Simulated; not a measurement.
```xyz
5
Lattice="-4.1392 0.0078 -0.0508 2.0629 3.6765 0.0104 1.9548 -1.1909 -9.5687" Properties=species:S:1:pos:R:3 pbc="T T T"
Bi    1.9994    1.2479   -7.6398
Bi   -2.1034    1.2240   -1.9220
Se   -2.0847    3.6285   -0.0538
Se   -0.0304    2.5004   -3.5245
Se   -0.1003    0.0702   -6.1184
```

Space group P1; changed on purpose from its base cell (all atoms moved at random (sigma 0.03 A a component), cell strained at random (sigma 0.01)); not relaxed (largest force 0.5 eV/Å); computed pressure about −3 GPa in this cell.

Computed with an electronic-structure code, DFT LDA, scalar-relativistic, plane waves, PAW.

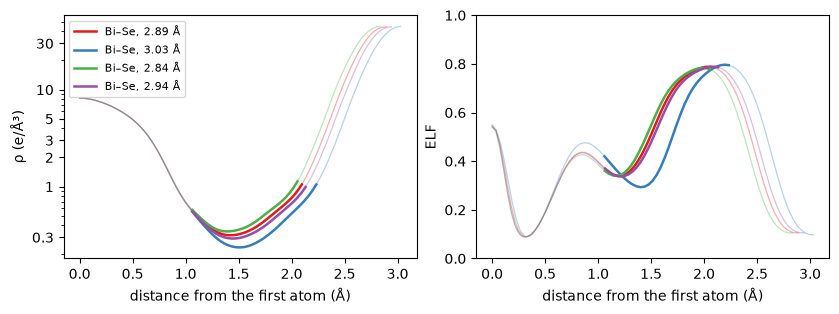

Bi2Se3. Valence electron density and ELF along straight lines between neighbouring atoms. Thin, pale parts lie inside the atomic spheres.

In a PAW calculation such maps are meaningful between the atoms, not at the nuclei.

What can be read from the curves?

Bi–Se (2.89 Å): ρ at the midpoint is about 0.32 e/Å³; the ELF is about 0.45 at the midpoint and 0.35 at its lowest between the atoms.
Bi–Se (3.03 Å): ρ at the midpoint is about 0.24 e/Å³; the ELF is about 0.30 at the midpoint.
Bi–Se (2.84 Å): the density is about 0.35 e/Å³ at the midpoint; the ELF is about 0.45 at the midpoint and 0.35 at its lowest between the atoms.
Bi–Se (2.94 Å): ρ at the midpoint is about 0.29 e/Å³; the ELF is about 0.45 at the midpoint and 0.35 at its lowest between the atoms.

Time and hardware: the LDA single point behind this (5 atoms in its input) needed 3.3 min (wall time) on 2 threads of Intel Xeon 6975P-C (Granite Rapids), with a peak memory of 3.5 GiB. The command was `dft run input.yaml --threads 2 --pin off --max-ram 5120MiB --backend cpu --events-out ev --progress --plain --runs-dir out`. The host was shared, and the program was a development build.
